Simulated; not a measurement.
**Phonon calculation, with input and output: Mo**

Mo (Im-3m, 1 atom in the cell), computed with DFT PBEsol, scalar-relativistic, plane waves, PAW, no spin polarisation.

The structure derives from an entry of the Crystallography Open Database. It belongs to a series of runs on one base structure; here: phonons at volume × 1.02. Figures and captions count atoms from 1; the log counts them from 0 in places.

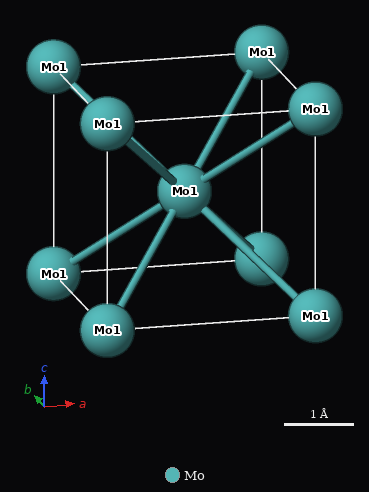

**Figure 1.** The structure as given in the input (ball-and-stick view of the cell 2 times as large as that of the calculation, set on its symmetry axes, seen slightly off an axis; atoms are numbered from 1 in the order of the input). Near neighbours in the crystal (not all of them lie inside the picture): Mo has 8 Mo at 2.73 Å.

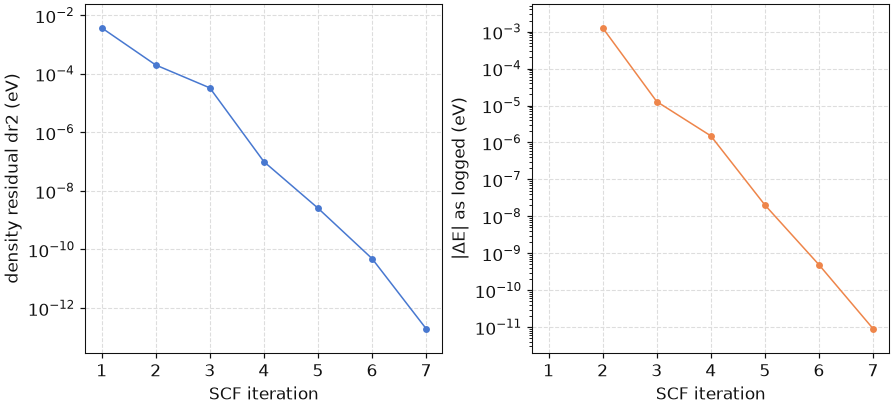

**Figure 2.** Convergence of the self-consistent field: density residual dr2 and size of the energy change against the SCF iteration. The residual falls at every step.

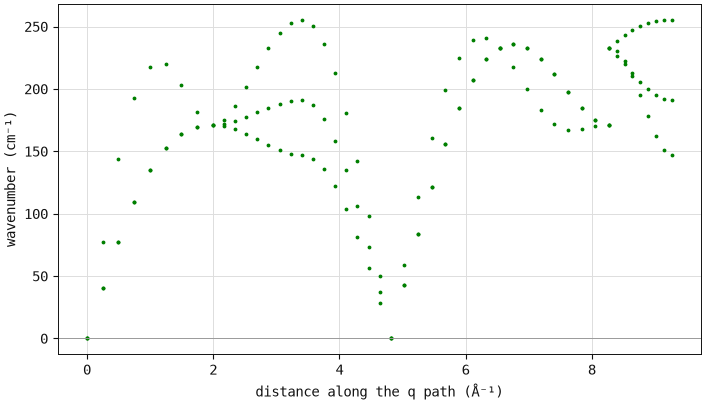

**Figure 3.** Phonon frequencies along the path of the input (imaginary ones negative). The highest is 256 cm⁻¹; no branch is clearly imaginary on this path.

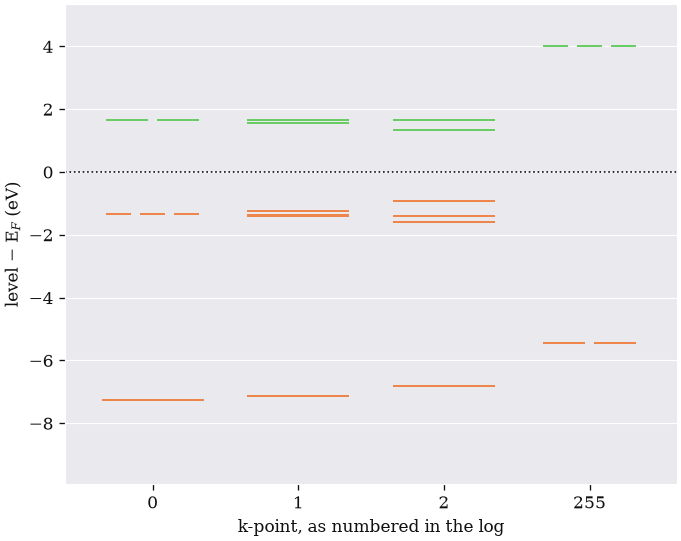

**Figure 4.** Kohn–Sham levels near the Fermi level (dotted) at the few k-points that the log prints; levels within 0.02 eV of each other stand side by side. The system is metallic on the full mesh.

The input that produced these results follows, with the program's output.

Input:
```yaml
crystal:
  lattice:
    - [-1.5754469712, 1.5754469712, 1.5754469712]
    - [1.5754469712, -1.5754469712, 1.5754469712]
    - [1.5754469712, 1.5754469712, -1.5754469712]
  atoms:
    - { symbol: Mo, position: [0.0, 0.0, 0.0] }
basis:
  ecutwfc: 420
kpoints:
  mp_grid: { grid: [20, 20, 20] }
hamiltonian:
  xc: pbesol
scf:
  occupations: { method: fermi_dirac, width: 0.15 }
output:
  eigenvalues: true
phonons:
  method: dfpt
  eigenvectors: true
  qmesh: [2, 2, 2]
  temperatures: { t_max: 1000, t_step: 100 }
  qpath:
    path:
      - [[0.0, 0.0, 0.0], [0.5, -0.5, 0.5], [0.0, 0.0, 0.5], [0.0, 0.0, 0.0], [0.25, 0.25, 0.25], [0.5, -0.5, 0.5]]
      - [[0.25, 0.25, 0.25], [0.0, 0.0, 0.5]]
    npoints: 8
```

Launch command:
```bash
dft run input.yaml --threads 1 --pin off --max-ram 3072MiB --backend cpu --events-out ev --progress --plain --runs-dir out
```

What the program printed:
```
Engine: dft, x86_64-unknown-linux-gnu
Pseudopotentials: kind: paw
Pseudopotential: Mo, paw, valence charge 14, recommended cutoff 420 eV (normal), Mo.paw
Functional definition: PBEsol
  exchange = pbesol_x
  correlation = pbesol_c
Crystal: 1 atoms, lattice volume = 15.641 Å³
Basis set: ecut = 420 eV, 321 PW (Γ), exchange–correlation on 40×40×40 points (8 copies of the dense FFT grid, shifted against one another)
Bands: 11, of which v1, the nominal top of the filled ones, is band 7 counted from 1 (6 counted from 0)
Symmetry: 48 space group operations
k-points: 256 of 8000
Non-local potential: Mo, projectors of the file, l = 0: 3, l = 1: 2, l = 2: 2, l = 3: 1
PAW form: soft (Blöchl's): semilocal exchange-correlation on the pseudo side does not see the compensation charge
PAW frozen core: Mo, regenerated for the run's functional, and the local potential with it (the file was generated under x = pbe(κ = 0.804, μ = 0.2195149727645171), c = pbe(β = 0.06672455060314922))
PAW one-centre angular grid: Mo, 590 points (default); XC on 64 Gauss nodes
Initial density: superposition of atomic densities (neutral atoms: chi_scale 0, normalization atom), corrected by the library's trained network
Initial wavefunctions: pseudopotential atomic-orbital guess
Functional: x = pbesol(κ = 0.804, μ = 0.12345679012345678), c = pbesol(β = 0.046)
SCF iter   1: F=—  HF=-4897.490489 eV  |F-HF|=—  |Δ(HF+E_count)|=         —  Δρ=5.85e-3  dr2=3.72e-3  ethr=1.77e-3  ⟨swp⟩=5.0  Hψ=15897  notcnv=0
preconditioner: auto → none  [metal: Δε(μ)=0.026 eV  Ē_g=8.340 eV  σ=0.150 eV  W_gap=0.04  n_scr=0 (ndim 8)  ℏωp=23.0 eV  f_vac=0.000  D(μ)=0.61/eV (n_scr^D=0)]
SCF iter   2: F=—  HF=-4897.489215 eV  |F-HF|=—  |Δ(HF+E_count)|=   1.27e-3  Δρ=2.17e-3  dr2=2.00e-4  ethr=2.66e-5  ⟨swp⟩=2.3  Hψ=6154  notcnv=0
SCF iter   3: F=—  HF=-4897.489202 eV  |F-HF|=—  |Δ(HF+E_count)|=   1.28e-5  Δρ=9.05e-4  dr2=3.31e-5  ethr=1.43e-6  ⟨swp⟩=1.1  Hψ=2940  notcnv=0
SCF iter   4: F=—  HF=-4897.489204 eV  |F-HF|=—  |Δ(HF+E_count)|=   1.51e-6  Δρ=4.29e-5  dr2=9.99e-8  ethr=2.36e-7  ⟨swp⟩=1.6  Hψ=3800  notcnv=0
SCF iter   5: F=—  HF=-4897.489204 eV  |F-HF|=—  |Δ(HF+E_count)|=   2.03e-8  Δρ=6.24e-6  dr2=2.58e-9  ethr=7.14e-10  ⟨swp⟩=2.1  Hψ=3789  notcnv=0
SCF iter   6: F=—  HF=-4897.489204 eV  |F-HF|=—  |Δ(HF+E_count)|=  4.89e-10  Δρ=9.88e-7  dr2=4.89e-11  ethr=1.84e-11  ⟨swp⟩=2.2  Hψ=3803  notcnv=0
SCF iter   7: F=-4897.489204 eV  HF=-4897.489204 eV  |F-HF|=9.09e-13  |Δ(HF+E_count)|=  9.09e-12  Δρ=4.32e-8  dr2=1.97e-13  ethr=1.00e-12  ⟨swp⟩=5.0  Hψ=10258  notcnv=0
SCF 1 converged in 7 iterations: F = -4897.489204 eV  dr2 = 1.97e-13
  greatest PAW one-centre occupation: 0.999 electrons in one spin orbital (limit 2), on the Mo atom at site 0 (counted from 0), in its partial waves of l = 0
NSCF: frozen V_eff on 256 k-points
WARN: eigensolver did not converge in 4 slots of this pass, the one above among them; of largest residual over every band (k=81): 1 band(s) unlocked (lowest unlocked band 10, counted from 0; max residual 2.65e-6 eV among the unlocked bands, 2.65e-6 eV over every band); of lowest unlocked band (k=81): band 10
NSCF: frozen V_eff on 641 k-points
DFPT response loops at q = (0, 0, 0) (fractional): preconditioner auto → Kerker (q_TF=auto, 2.678 Å⁻¹) (partly filled bands, converged f_vac=0.000); β = 1.00, the filter's whole step (`scf.mixing.beta` (0.50) is not read by the response loops under this deck's `scf.mixing.preconditioner`; to damp them name `kerker` or `kerker_dos`, under which they read `scf.mixing.beta`, and type it under 1.00, their step now; both keys bind the ground state too); Broyden in place of MSR1
NSCF: frozen V_eff on 4224 k-points
DFPT response loops at q = (0, 0, -0.5) (fractional): mixed as the last ones told, above
NSCF: frozen V_eff on 1282 k-points
DFPT response loops at q = (-0.5, -0.5, -0.5) (fractional): mixed as the last ones told, above
SCF converged after 7 iterations
Free energy (F): -4897.489204 eV
Harris-Foulkes:  -4897.489204 eV  (|F-HF|=9.09e-13)
Internal energy: -4897.441716 eV  (E = F + TS)
E sigma→0 (E₀):  -4897.465460 eV
Entropy (-TS):   -0.047487 eV (-47.487 meV/atom)
Fermi energy:    20.939746 eV
--- Per-component energies (eV) ---
  E_band       = -56.449179
  E_kinetic    = 440.711082
  E_local      = -785.505099  (includes V_loc(G=0)·N_el)
  E_nonlocal   = 144.451894
  E_hartree    = 258.699066
  E_xc         = -182.389157
  E_vxc        = -228.450646  (∫ρ·V_xc dr)
  E_paw        = -3143.744937  (= ΣΔE_a)
  E_vpaw       = -145.054593  (= ΣTr[D̂ρ^β])
  E_aug_tail   = 0.000037  (compensation charges beyond the density's cutoff)
  E_ewald      = -1629.873902
  E_core_change = 0.209299  (= ΣΔE_core)
  E_smearing   = -0.047487  (= −TS)
  E_closure    = 0.000000  (closes the sum)
  Σ components = -4897.489204   (vs F -4897.489204, Δ=0.00e0)
--- Band table (eV; the first three rows and the last of 256) ---
  k-point 0: bands = ["-40.2377", "-13.5190", "-13.5190", "-13.5190", "13.6846", "19.5930", "19.5930", "19.5930", "22.6010", "22.6010", "35.6213"]
  k-point 1: bands = ["-40.2313", "-13.5560", "-13.5304", "-13.5193", "13.7961", "19.5299", "19.5834", "19.6974", "22.5058", "22.6026", "35.7054"]
  k-point 2: bands = ["-40.2128", "-13.6625", "-13.5633", "-13.5201", "14.1174", "19.3519", "19.5419", "20.0070", "22.2828", "22.6109", "35.9184"]
  k-point 255: bands = ["-39.7854", "-14.4885", "-14.4885", "-14.4885", "15.4987", "15.4987", "24.9593", "24.9593", "24.9593", "29.9573", "29.9573"]
--- Phonons (Γ-DFPT): 1 representative perturbation + reference (Σ response iterations 3) ---
  ASR residual: 8.498e-4 → 0.000e0 eV/Å²; symmetrization residual: 5.305e-13 eV/Å²
  ASR residual per site (eV/Å²): 8.50e-4
  Γ frequencies (cm⁻¹): 0.00 0.00 0.00
--- Phonons (arbitrary-q DFPT): 3 irreducible q on the 2×2×2 mesh ---
  q = [0.0000, 0.0000, 0.0000] (star 1, of the zone-centre solve; hermiticity 6.54e-11, symmetrization 6.24e-10): -0.00 -0.00 0.00
  q = [0.0000, 0.0000, -0.5000] (star 6, 2 solved perturbations in 3278 linear systems a pass and spin channel, the states on 2112 of 8000 k-point pairs; hermiticity 4.23e-9, symmetrization 2.17e-9): 146.91 190.75 255.63
  q = [-0.5000, -0.5000, -0.5000] (star 1, 1 solved perturbation on 641 of 8000 k-point pairs; hermiticity 7.72e-10, symmetrization 3.86e-10): 171.34 171.34 171.34
  sum rule: each row above includes the acoustic sum rule's correction from the zone centre's row sums; it moved no ω² by more than (1.55 cm⁻¹)²
  mesh force constants: q→R imaginary residual 0.00e0; ASR residual 8.498e-4 → 0.000e0 eV/Å²; symmetrization residual 8.882e-15 eV/Å²
  interpolated dispersion: 50 rows × 3 modes
  density of states and harmonic sums: on the 28×28×28 q-mesh, interpolated from the force constants of a 2×2×2 supercell (no non-analytic term)
  largest difference from the sums on the solved wave vectors: F 6.28e-2 eV, S 9.51e-5 and C_V 3.23e-5 eV/K
  zero-point energy: 0.033634 eV/cell   skipped modes (ω ≤ 0): 3   left out of the sums: 4.56e-5 of the cell's modes: C_V's classical limit lies that fraction below 3 k_B per atom; for a crystal, a wire or a layer, F and S can be off by more, and a phonons.interpolated_qmesh denser along its periods is the remedy for the sampling
```

File phthermo.tsv:
```
# format = dft-phthermo/1
# interpolated_qmesh = 28 28 28
# force_constants_supercell = 2 2 2
# non_analytic_term = not included (the non-analytic LO-TO correction is not applied to the interpolated dynamical matrix; polar crystals: no LO-TO splitting at GAMMA, and LO and other optical branches, acoustic branches and sound speeds, and with them the density of states and the thermodynamics, can be off between the wave vectors that the force constants were sampled on, most near GAMMA; a larger extent of the force constants narrows that region and is not shown to mend the acoustic slopes)
# zero_point_energy_ev = 3.3634294381e-2
# n_skipped_modes = 3
# share_of_modes_left_out = 4.5553935860e-5
# rigid_motions_known_by = geometry
# t_k	f_vib_ev	s_ev_per_k	c_v_ev_per_k
0.0000	3.3634294381e-2	0.0000000000e0	0.0000000000e0
100.0000	3.1076459032e-2	8.3833772724e-5	1.5171897267e-4
200.0000	1.5657696179e-2	2.1740151372e-4	2.2375491436e-4
300.0000	-1.1085417756e-2	3.1229360368e-4	2.4218304245e-4
400.0000	-4.6005707418e-2	3.8305488367e-4	2.4914026905e-4
500.0000	-8.7208607375e-2	4.3904520596e-4	2.5245647832e-4
600.0000	-1.3349075778e-1	4.8524989474e-4	2.5428412857e-4
700.0000	-1.8402917343e-1	5.2453790892e-4	2.5539521545e-4
800.0000	-2.3822784270e-1	5.5869170018e-4	2.5612003882e-4
900.0000	-2.9563601137e-1	5.8888879882e-4	2.5661866117e-4
1000.0000	-3.5590117763e-1	6.1594576157e-4	2.5697616737e-4
```

Results in brief:

- outcome: converged
- space group (tolerance 0.01 Å): Im-3m (229)
- electrons treated: 14
- free energy: −4897.4892 eV
- Fermi energy: 20.940 eV
- gap on the k-point mesh: none (metallic)
- hardware: 1 thread of AMD EPYC (Zen 5), 64 GiB of memory available, shared host
- wall time: 34 s
- peak memory: 1.2 GiB

Remarks:

Results are sensitive to the k-point mesh. The program warns: the eigensolver left some states unconverged.
